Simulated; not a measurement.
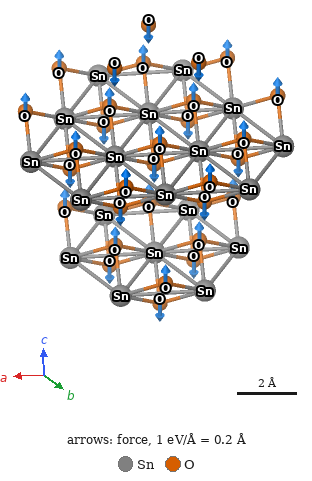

Starting geometry of solid SnO2 (a generated structure, set up in C2/m) (coarse preliminary run) with the computed forces as blue arrows. The picture is a ball-and-stick view of the atoms within 5.0 Å of the atom that moves most (axes of the conventional cell (3 times the calculation's cell)), seen from a free direction. Lengths and directions refer to the drawn axes.

Case: Ni → Sn on all its sites, cell and atoms relaxed.

Computed with DFT PBE+D3(BJ), scalar-relativistic, plane waves, PAW. (plane-wave cutoff 420 eV; k-point mesh 8 × 8 × 4; occupations gaussian; smearing width 0.1 eV; no spin polarisation; cell and atoms relaxed; force threshold 0.05 eV/Å; at most 60 steps)

### What follows when this structure is relaxed?

It isn't relaxed: the largest force vector, on O atoms, is 3.90 eV/Å. The atoms end up moving mostly along the starting forces (cosine between the two patterns 1.00). The largest moves relative to the cell, 0.089 Å, are those of O atoms. Sn stays in place. The volume changes by +14.1 %, with a = b 2.915 → 3.237 Å (+11.1 %), c 13.929 → 12.883 Å (−7.5 %), α 90.2° → 90.0°, β 89.8° → 90.0°. Some distances before and after: Sn–Sn 2.915 → 3.237 Å, O–Sn 1.945 → 2.116 Å. Among the angles between lasting bonds that change: Sn–O–Sn 97.1° → 99.8°, O–Sn–O 97.1° → 99.8°, O–Sn–O 82.9° → 80.2°. The space group (tolerance 0.01 Å) goes from C2/m (No. 12) to R-3m (No. 166). Over 7 accepted moves (10 points after the start) the energy falls by 1.693 eV per cell of the calculation. The largest force component goes from 3.9 to 0.00057 eV/Å. The pressure goes from 65.80 to −0.02 GPa. The SCF was repeated 3 times at an unchanged geometry on a basis and grid sized afresh for the cell, which shifted the energy by 80.8 meV per cell of the calculation at most. The run took roughly 40 core-seconds on a shared host.
